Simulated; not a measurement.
System: PbClF, space group P4/nmm (No. 129).

Input of the run:
```
crystal:
  lattice:
    - [4.086925998, 0.0, 0.0]
    - [0.0, 4.086925998, 0.0]
    - [0.0, 0.0, 7.1879114327]
  atoms:
    - { symbol: Pb, position: [0.0, 0.5, 0.2055994534] }
    - { symbol: Pb, position: [0.5, 0.0, 0.7944005466] }
    - { symbol: Cl, position: [0.0, 0.5, 0.6491490481] }
    - { symbol: Cl, position: [0.5, 0.0, 0.3508509519] }
    - { symbol: F, position: [0.0, 0.0, 0.0] }
    - { symbol: F, position: [0.5, 0.5, 0.0] }
kpoints:
  mp_grid: { grid: [6, 6, 4] }
hamiltonian:
  xc: r2scan
scf:
  occupations: { method: fixed }
dielectric: {}
```

Launched with:
```bash
dft run input.yaml --threads 2 --pin off --max-ram 29491MiB --backend cpu --events-out ev --progress --plain --runs-dir out
```

Method: Born effective charges by linear response at the zone centre, in units of the proton charge, Cartesian axes of the given cell; DFT, r2SCAN, plane waves, PAW. Level: r2SCAN, no spin polarisation.

periodic directions 3; potentials PAW; wave cutoff 500 eV; k mesh 6×6×4.

What does the calculation give for the mean Born effective charge of each atom? The cases: Pb 1; Pb 2; Cl 1; Cl 2; F 1; F 2.

Pb 1 and Pb 2 share the largest size, 3.61 e, and the charges add up to 0.00 e. Cl 1 and Cl 2 are equally anisotropic; for Cl 1: its diagonal components run from −1.96 to −1.36 e.

| atom | mean Born effective charge (e) | Born charge xx (e) | Born charge zz (e) |
| --- | --- | --- | --- |
| Pb 1 | 3.61 | 3.735 | 3.360 |
| Pb 2 | 3.61 | 3.735 | 3.360 |
| Cl 1 | −1.76 | −1.960 | −1.362 |
| Cl 2 | −1.76 | −1.960 | −1.362 |
| F 1 | −1.85 | −1.775 | −1.998 |
| F 2 | −1.85 | −1.775 | −1.998 |

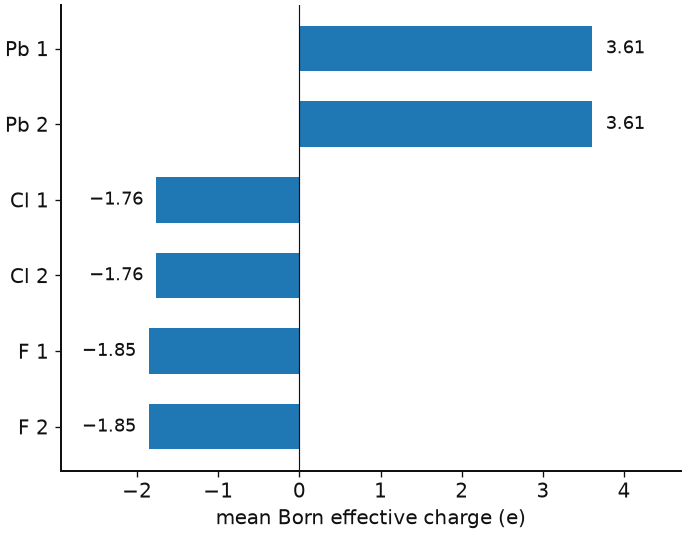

Run time: the run behind this (6 atoms in its input) took 2.2 min on 2 threads of AMD EPYC 7R13 (Zen 3), with a peak memory of 2.1 GiB. The host was shared, so the time is rough. The program was a development build.
